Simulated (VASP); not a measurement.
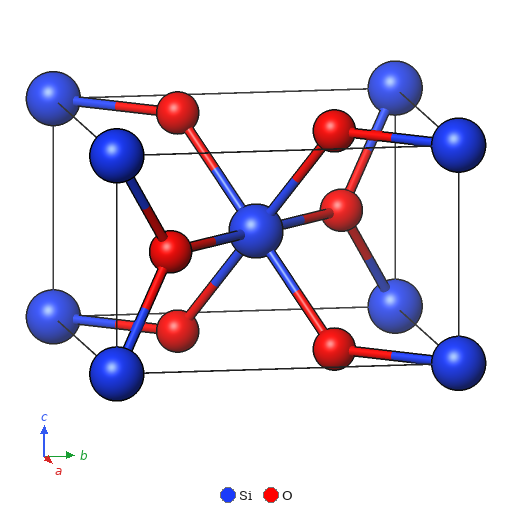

System: SiO₂, space group P4_2/mnm (No. 136). The picture shows the cell.

Input file:
```
PREC = Accurate ; ENCUT = 600
EDIFF = 1E-8 ; ISMEAR = 0
SIGMA = 0.03 ; LREAL = F
LASPH = T ; NELM = 80
ALGO = Normal ; ISIF = 3
LWAVE = F ; LCHARG = F
GGA = PE ; KPAR = 2
IBRION = 6 ; NFREE = 2
POTIM = 0.015 ; NSW = 1
```

Launched with:
```bash
cat potpaw_PBE.64/Si/POTCAR potpaw_PBE.64/O/POTCAR > POTCAR
cp INCAR.step1 INCAR
mpirun -np 2 vasp_std > vasp.out
cp CONTCAR POSCAR
cp INCAR.step2 INCAR
mpirun -np 2 vasp_std > vasp.out
```

Calculation (VASP 6.6.1): plane-wave DFT, no spin polarisation; elastic constants in Voigt order on the axes of the given cell. Level: PBE.

- k mesh: 8×8×10
- occupations: Gaussian
- smearing width: 0.03 eV
- potentials: VASP PAW PBE potentials, recommended
- wave cutoff: 600 eV
- read at: relaxed atoms

The cell shown is the relaxed one, at which the result was read.

What does the calculation give for the sound velocities against the direction of travel in the xy plane, from the elastic constants and the density?

Along x the longitudinal wave runs at 9.72 km/s and the transverse ones at 8.33 and 7.44 km/s; along y the longitudinal wave runs at 9.72 km/s and the transverse ones at 8.33 and 7.44 km/s; along z the longitudinal wave runs at 12.92 km/s and the transverse ones at 7.44 and 7.44 km/s; along x + y they run at 11.68, 7.44 and 5.23 km/s (density 4.14 g/cm³). Over all directions E runs from 305 to 587 GPa, a ratio of 1.93. E is 305 GPa along x, 305 GPa along y and 580 GPa along z, and 561 GPa along the body diagonal x + y + z. The Hill averages are K = 270 GPa and G = 202 GPa; K/G = 1.34.

Stiffness matrix C (GPa), Voigt order:
|  | xx | yy | zz | yz | xz | xy |
| --- | --- | --- | --- | --- | --- | --- |
| xx | 391.2 | 165.1 | 175.3 | 0.0 | 0.0 | 0.0 |
| yy | 165.1 | 391.2 | 175.3 | 0.0 | 0.0 | 0.0 |
| zz | 175.3 | 175.3 | 690.7 | 0.0 | 0.0 | 0.0 |
| yz | 0.0 | 0.0 | 0.0 | 229.3 | 0.0 | 0.0 |
| xz | 0.0 | 0.0 | 0.0 | 0.0 | 229.3 | 0.0 |
| xy | 0.0 | 0.0 | 0.0 | 0.0 | 0.0 | 287.1 |

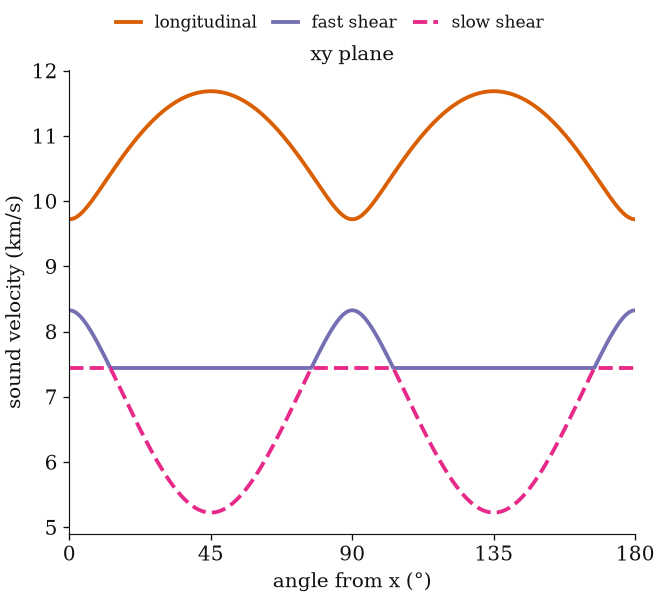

The PBE elastic-constant run behind this (6 atoms in its input) took 17 min of wall time on 2 MPI ranks of Intel Xeon Platinum 8488C (Sapphire Rapids). The host was shared with other jobs.
